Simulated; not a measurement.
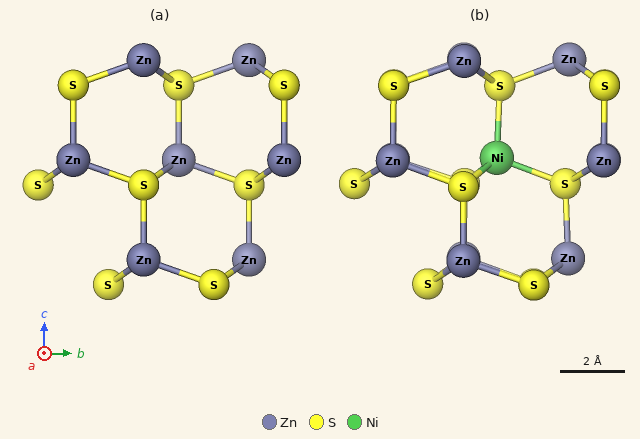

Left: perfect ZnS. Right: the same region with one point defect, after relaxing the atoms in a supercell of 30 sites. Style: ball-and-stick. Shown: the atoms within 4.6 Å of one point, in a slice 5.0 Å thick across the line of sight, along the a axis.

Method: DFT PBE, scalar-relativistic, plane waves, PAW. (plane-wave cutoff 420 eV; k-point mesh 2 × 2 × 2; occupations gaussian; smearing width 0.01 eV; collinear spin) The cell is small and the k-mesh coarse, so the numbers are rough. The axes drawn are those of the host's conventional cell.

What kind of defect was made?

A zinc atom is replaced by nickel.

The charge state of the cell is 0.

How does the lattice respond?

In the host the Zn atom has 4 S at 2.36 Å; the Ni atom ends with 4 S at 2.28 to 2.31 Å. Of the host's atoms, a sulfur atom moves furthest from its site, by 0.13 Å. The Ni atom itself moves about 0.12 Å from where it was put, the exact value depending on how a shift of the host is counted. The cell's net moment is 2.00 μB.

Wall time of the runs with 30 atoms in the input, where recorded: PBE single point, 16 s on 4 threads of Arm Neoverse V2; PBE relaxation, 79 s on 4 threads of AMD EPYC 9R45 (Zen 5). The times give a sense of scale, and aren't a controlled comparison. The machines were shared with other jobs. The program was a development build.
